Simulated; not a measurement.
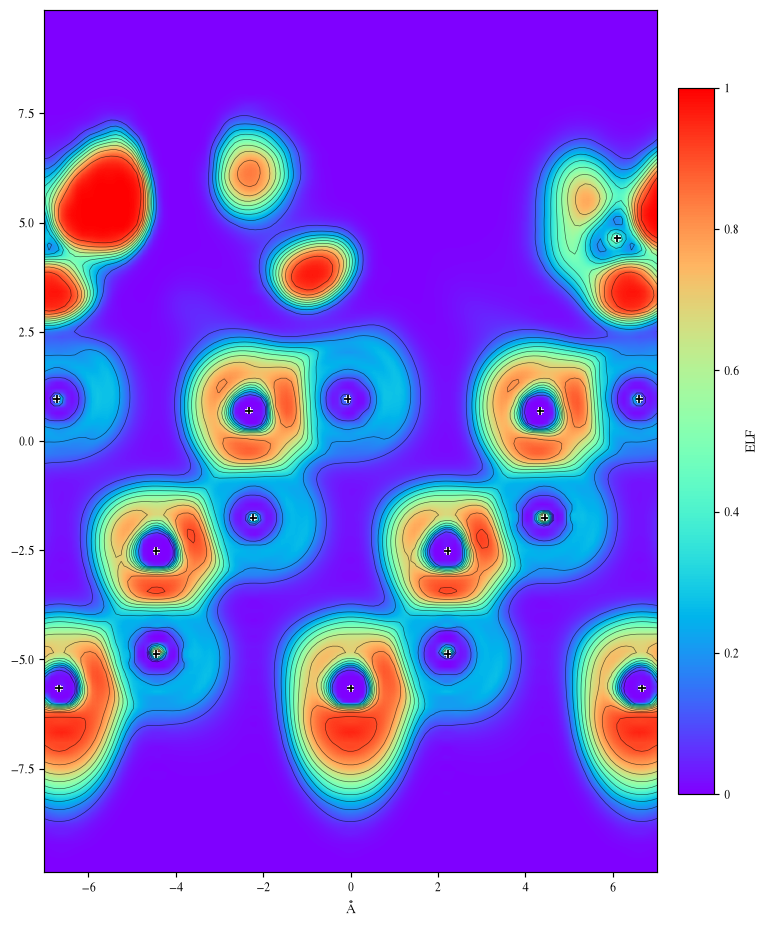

The ELF on a plane through atoms (crosses mark nuclei in the plane).

These are results of DFT PBE+D3(BJ), scalar-relativistic, plane waves, PAW, not measurements.

Candidates:
A. GaP (slab), a = 7.70 Å, b = 7.70 Å, c = 23.07 Å, α = 90.00°, β = 90.00°, γ = 120.00°. Relaxed with some atoms or directions held in place (force components of up to 0.8 eV/Å remain).
B. Ga$_{6}$SiP$_{6}$H$_{3}$ (slab), a = 7.70 Å, b = 7.70 Å, c = 28.23 Å, α = 90.00°, β = 90.00°, γ = 120.00°. Relaxed with some atoms or directions held in place (force components of up to 0.6 eV/Å remain).

Which system is this?

Candidate B: Ga$_{6}$SiP$_{6}$H$_{3}$ on the (110) plane of the calculation cell, a cut from vacuum to vacuum, which holds P, Ga and Si. Ga–P (2.29 Å): the ELF peaks at about 0.90 in the valence shell of P, 0.9 Å from its nucleus, and is about 0.75 at the midpoint. Ga–P (2.36 Å): the ELF peaks at about 0.90 in the valence shell of P, 0.9 Å from its nucleus, and is about 0.75 at the midpoint.

Of two timed runs behind this (PBE+D3(BJ) relaxation; inputs of 24 to 32 atoms), the shorter took 60 s of wall time and the longer 26 min, on 4 threads of Arm Neoverse V2. The hosts were shared with other jobs. The program was a development build.
